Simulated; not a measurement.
## AgRhO$_{2}$: single-point calculation (part 1 of 2)

The run: single-point calculation of AgRhO$_{2}$ (4 atoms in the cell). Method and program: DFT, PBE, plane waves, PAW, no spin polarisation.

The structure derives from a Materials Project entry. The geometry comes from this level: r2SCAN (a point of a series of strains). It belongs to a series of runs on one base structure; here: hydrostatic strain +5.1%.

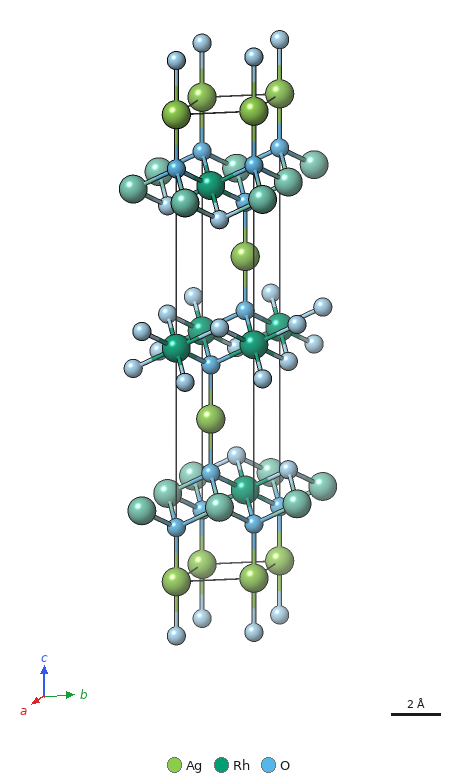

Figure 1. The structure as given in the input (ball-and-stick view of the cell 3 times as large as that of the calculation, set on its symmetry axes, seen slightly off an axis; neighbours outside the cell are drawn fainter). An atom can appear more than once, as a periodic image. Near neighbours in the periodic cell (some may lie outside the picture): Ag has 2 O at 2.28 Å; Rh has 6 O at 2.11 Å; O has 1 Ag at 2.28 Å and 3 Rh at 2.11 Å.

**Input**
```yaml
crystal:
  lattice:
    - [1.6156340493, 0.9327867533, 6.546423945]
    - [-1.6156340493, 0.9327867533, 6.546423945]
    - [0.0, -1.8655735066, 6.546423945]
  atoms:
    - { symbol: Ag, position: [0.0, 0.0, 0.0] }
    - { symbol: Rh, position: [0.5, 0.5, 0.5] }
    - { symbol: O, position: [0.8840419644, 0.8840419644, 0.8840419644] }
    - { symbol: O, position: [0.1159580356, 0.1159580356, 0.1159580356] }
kpoints:
  mp_grid: { grid: [10, 10, 10] }
  band_path:
    path:
      - [0.0, 0.0, 0.0]
      - [0.5, 0.5, 0.5]
      - [0.8197981162, 0.1802018838, 0.5]
      - [0.5, -0.1802018838, 0.1802018838]
      - [0.5, 0.0, 0.0]
      - [0.3401009419, -0.3401009419, 0.0]
      - [0.6598990581, 0.0, 0.3401009419]
      - [0.5, 0.0, 0.5]
      - [0.1, 0.4, 0.4]
      - [0.458333, -0.489583, -0.479167]
      - [-0.401042, -0.401042, -0.085938]
    npoints: 1
hamiltonian:
  xc: pbe
scf:
  occupations: { method: fermi_dirac, width: 0.02 }
  n_extra_bands: 5
output:
  forces: true
  stress: true
  eigenvalues: true
  write_density: true
  write_potential: true
  elf: true
  volumetric_format: npy
```

Machine: 4 threads of Arm Neoverse V1, 24 GiB of memory available, shared host.

Launched with:
```bash
dft run input.yaml --threads 4 --pin off --max-ram 4608MiB --backend cpu --events-out ev --progress --plain --runs-dir out
```

**The program's output**
```
basis.fft_grid_basis auto: the FFT boxes are laid along the combinations [[1, -1, 0], [0, 1, 0], [0, -1, 1]] of the cell's own vectors, 3.231, 6.807 and 3.231 Å long. The dense box has 24×48×24 points. Along the cell's own vectors, as sized, it would have 48×48×48, 4.00 times as many. Of the 12 symmetry operations that the crystal satisfies within crystal.symmetry.tolerance (time reversal apart; of a slab, those that keep its plane) the dense box along the cell's own vectors carries 12, and the one as laid loses 8 of those. basis.fft_grid_basis: typed keeps the cell's own vectors: state it where this run's energies or levels are differenced outside the engine with another run's, or held beside a run that keeps those vectors. Those combinations have planes normal to reciprocal vector 3, as the cell's own vectors have. Each planar average written beside output.write_density, output.write_potential has a row for each plane of the box: 24. The volumetric files lie along those combinations, not along the cell's own vectors: a cube or XSF file states them, and fields.json those of NumPy files.
scf.n_extra_bands = 5 over 24 filled bands (N_el = 48.0): the run solves 29 bands
Engine: dft, aarch64-unknown-linux-gnu
Pseudopotentials: kind: paw
Pseudopotential: Ag, paw, valence charge 19, recommended cutoff 420 eV (normal), Ag.paw
Pseudopotential: Rh, paw, valence charge 17, recommended cutoff 420 eV (normal), Rh.paw
Pseudopotential: O, paw, valence charge 6, recommended cutoff 420 eV (normal), O.paw
Functional definition: PBE
  parameter kappa = 0.804
  parameter beta = 0.06672455060314922
  exchange = pbe_x(kappa = kappa, mu = beta*pi^2/3)
  correlation = pbe_c(beta = beta)
Crystal: 4 atoms, lattice volume = 59.194 Å³
Basis set: ecut = 420 eV, 1197 PW (Γ), FFT grids on a1−a2, a2, −a2+a3, exchange–correlation on 48×96×48 points (8 copies of the dense FFT grid, shifted against one another)
Bands: 29, of which v1, the nominal top of the filled ones, is band 24 counted from 1 (23 counted from 0)
Symmetry: 12 space group operations
Space group: R-3m (ITA 166), of the structure as read, at distance tolerance 3.9e-5 Å
k-points: 116 of 1000
Non-local potential: Ag, projectors of the file, l = 0: 3, l = 1: 2, l = 2: 2, l = 3: 1
Non-local potential: Rh, projectors of the file, l = 0: 3, l = 1: 2, l = 2: 2, l = 3: 1
Non-local potential: O, projectors of the file, l = 0: 2, l = 1: 2, l = 2: 1
PAW form: soft (Blöchl's): semilocal exchange-correlation on the pseudo side does not see the compensation charge
PAW one-centre angular grid: Ag, 590 points (default); XC on 64 Gauss nodes
PAW one-centre angular grid: Rh, 590 points (default); XC on 64 Gauss nodes
PAW one-centre angular grid: O, 110 points (default); XC on 64 Gauss nodes
Initial density: superposition of atomic densities (neutral atoms: chi_scale 0, normalization atom), corrected by the library's trained network
Initial wavefunctions: pseudopotential atomic-orbital guess
Functional: x = pbe(κ = 0.804, μ = 0.2195149727645171), c = pbe(β = 0.06672455060314922)
SCF iter   1: F=—  HF=-15125.242027 eV  |F-HF|=—  |Δ(HF+E_count)|=         —  Δρ=5.02e-3  dr2=1.34e-2  ethr=1.77e-3  ⟨swp⟩=6.0  Hψ=12672  notcnv=0
preconditioner: auto → Resta (q_TF=auto, 2.635 Å⁻¹)  ε∞=9.7  [insulator: Δε(μ)=0.175 eV  Ē_g=9.246 eV  σ=0.020 eV  W_gap=0.97  n_scr=22 (ndim 8)  ℏωp=27.3 eV  f_vac=0.068  D(μ)=0.02/eV (n_scr^D=0)  ε∞_Penn≈9.7]
SCF iter   2: F=—  HF=-15125.242143 eV  |F-HF|=—  |Δ(HF+E_count)|=   1.16e-4  Δρ=2.90e-3  dr2=2.17e-3  ethr=2.80e-5  ⟨swp⟩=2.0  Hψ=5817  notcnv=0  defer=94
SCF iter   3: F=—  HF=-15125.242172 eV  |F-HF|=—  |Δ(HF+E_count)|=   2.95e-5  Δρ=1.35e-3  dr2=5.78e-4  ethr=4.52e-6  ⟨swp⟩=2.2  Hψ=5288  notcnv=0  defer=94
SCF iter   4: F=—  HF=-15125.242211 eV  |F-HF|=—  |Δ(HF+E_count)|=   3.84e-5  Δρ=6.30e-4  dr2=1.77e-4  ethr=1.20e-6  ⟨swp⟩=1.9  Hψ=4075  notcnv=0  defer=94
SCF iter   5: F=—  HF=-15125.242212 eV  |F-HF|=—  |Δ(HF+E_count)|=   1.16e-6  Δρ=1.45e-4  dr2=1.78e-5  ethr=3.69e-7  ⟨swp⟩=1.6  Hψ=3841  notcnv=0  defer=94
SCF iter   6: F=—  HF=-15125.242298 eV  |F-HF|=—  |Δ(HF+E_count)|=   8.60e-5  Δρ=4.30e-5  dr2=2.00e-6  ethr=3.71e-8  ⟨swp⟩=2.2  Hψ=4706  notcnv=0  defer=94
SCF iter   7: F=—  HF=-15125.242298 eV  |F-HF|=—  |Δ(HF+E_count)|=   2.45e-7  Δρ=1.57e-5  dr2=1.97e-7  ethr=4.17e-9  ⟨swp⟩=2.3  Hψ=4920  notcnv=0  defer=94
SCF iter   8: F=-15125.242298 eV  HF=-15125.242298 eV  |F-HF|=8.38e-9  |Δ(HF+E_count)|=   6.18e-8  Δρ=4.32e-6  dr2=8.32e-9  ethr=2.08e-10  ⟨swp⟩=10.7  Hψ=20683  notcnv=0
SCF 1 converged in 8 iterations: F = -15125.242298 eV  dr2 = 8.32e-9
  greatest PAW one-centre occupation: 1.000 electrons in one spin orbital (limit 2), on the Ag atom at site 0 (counted from 0), in its partial waves of l = 0
```

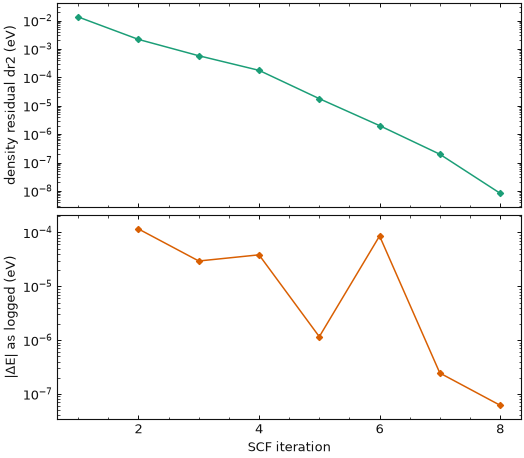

Figure 2. Convergence of the self-consistent field: density residual dr2 and size of the energy change against the SCF iteration. The residual falls at every step.

```
NSCF: frozen V_eff on 11 k-points
SCF converged after 8 iterations
Free energy (F): -15125.242298 eV
Harris-Foulkes:  -15125.242298 eV  (|F-HF|=8.38e-9)
Internal energy: -15125.242231 eV  (E = F + TS)
E sigma→0 (E₀):  -15125.242265 eV
Entropy (-TS):   -0.000067 eV (-0.017 meV/atom)
Fermi energy:    10.808681 eV
--- Per-component energies (eV) ---
  E_band       = -599.648491
  E_kinetic    = 1438.474450
  E_local      = -5723.450821  (includes V_loc(G=0)·N_el)
  E_nonlocal   = 533.680970
  E_hartree    = 2299.663586
  E_xc         = -548.029345
  E_vxc        = -693.149628  (∫ρ·V_xc dr)
  E_paw        = -7805.203477  (= ΣΔE_a)
  E_vpaw       = -754.539337  (= ΣTr[D̂ρ^β])
  E_aug_tail   = 0.005750  (compensation charges beyond the density's cutoff)
  E_ewald      = -5320.383345
  E_smearing   = -0.000067  (= −TS)
  E_closure    = 0.000000  (closes the sum)
  Σ components = -15125.242298   (vs F -15125.242298, Δ=0.00e0)
--- Forces (eV/Å), atoms counted from 1 ---
  atom   1  Ag     0.00000000     0.00000000     0.00000000
  atom   2  Rh    -0.00000000     0.00000000     0.00000000
  atom   3  O     -0.00000000     0.00000000    -0.07889220
  atom   4  O      0.00000000    -0.00000000     0.07889220
  max |Σ_I F_I| component: 1.09e-28 eV/Å
--- Stress (GPa, compression-positive) ---
      -12.536803      -0.000000      -0.000000
       -0.000000     -12.536803      -0.000000
       -0.000000      -0.000000     -13.210042
  P = ⅓ Tr σ = -12.7612 GPa (-127.612 kbar)
--- Band table (eV; the first three rows and the last of 116) ---
  k-point 0: bands = ["-80.5278", "-67.7889", "-44.0123", "-44.0108", "-44.0108", "-35.6923", "-35.6923", "-35.5114", "-8.3157", "-7.0915", "4.0303", "4.7877", "4.7877", "6.1449", "6.9573", "6.9573", "7.4643", "7.5706", "7.5706", "8.2217", "8.2217", "9.2682", "9.2682", "9.7762", "11.4158", "13.3560", "13.3560", "16.0076", "17.4629"]
  k-point 1: bands = ["-80.5276", "-67.7882", "-44.0137", "-44.0120", "-44.0115", "-35.7014", "-35.6944", "-35.5100", "-8.2432", "-7.1239", "4.1384", "4.7586", "4.8715", "6.2752", "6.9194", "7.0338", "7.4806", "7.5374", "7.5439", "7.7935", "7.9586", "9.4724", "9.5553", "9.8579", "11.5245", "13.0585", "13.2856", "16.3482", "17.7349"]
  k-point 2: bands = ["-80.5271", "-67.7866", "-44.0214", "-44.0135", "-44.0112", "-35.7251", "-35.6999", "-35.5062", "-8.0496", "-7.2074", "4.4209", "4.7409", "5.0902", "6.4439", "6.6824", "7.0727", "7.2197", "7.3297", "7.3632", "7.7389", "7.9699", "9.6822", "9.9519", "10.0443", "11.6789", "12.5518", "13.1376", "17.1101", "18.4692"]
  k-point 115: bands = ["-80.5278", "-67.7889", "-44.0122", "-44.0108", "-44.0108", "-35.6923", "-35.6923", "-35.5114", "-8.2725", "-7.1546", "4.7392", "4.8332", "4.8332", "5.8943", "6.2494", "6.9589", "6.9589", "7.2048", "7.2048", "8.6131", "8.6131", "9.2586", "9.2586", "10.7326", "11.9445", "13.2786", "13.2786", "14.4623", "18.8401"]
```

**File bands.tsv**
```
# k_distance	band_0	band_1	band_2	band_3	band_4	band_5	band_6	band_7	band_8	band_9	band_10	band_11	band_12	band_13	band_14	band_15	band_16	band_17	band_18	band_19	band_20	band_21	band_22	band_23	band_24	band_25	band_26	band_27	band_28
# fermi_ev = 10.808681
# lock_threshold_ev = 1e-6
# [0, 0, 0] at k_distance = 0.000000
# [0.5, 0.5, 0.5] at k_distance = 0.479894
# [0.8197981162, 0.1802018838, 0.5] at k_distance = 1.723586
# [0.5, -0.1802018838, 0.1802018838] at k_distance = 2.056253
# [0.5, 0, 0] at k_distance = 2.757057
# [0.3401009419, -0.3401009419, 0] at k_distance = 3.437835
# [0.6598990581, 0, 0.3401009419] at k_distance = 3.760996
# [0.5, 0, 0.5] at k_distance = 4.382842
# [0.1, 0.4, 0.4] at k_distance = 5.954884
# [0.458333, -0.489583, -0.479167] at k_distance = 8.781471
# [-0.401042, -0.401042, -0.085938] at k_distance = 11.324817
# levels_relative_to = fermi_ev
# free_energy_ev = -15125.242298
# largest_residual_norms_ev = 7.748e-4 7.480e-4 5.477e-4 5.747e-4 6.099e-4 7.587e-4 7.176e-4 8.228e-4 3.352e-4 2.067e-4 4.937e-4 5.190e-4 5.241e-4 5.315e-4 9.635e-4 7.964e-4 1.066e-3 5.394e-4 4.065e-4 8.758e-4 8.539e-4 4.603e-4 9.552e-4 8.225e-4 8.695e-4 1.327e-3 1.283e-3 7.378e-4 1.638e-3
0.000000	-91.336457	-78.597557	-54.820956	-54.819447	-54.819447	-46.501004	-46.501004	-46.320116	-19.124431	-17.900169	-6.778338	-6.020977	-6.020977	-4.663780	-3.851430	-3.851430	-3.344380	-3.238036	-3.238036	-2.586934	-2.586934	-1.540529	-1.540529	-1.032477	0.607085	2.547339	2.547339	5.198937	6.654186
```

Timing: the PBE single point behind this (4 atoms in its input) took 3.4 s of wall time on 4 threads of Arm Neoverse V1. The machine was shared, so the time is rough. The program was a development build.
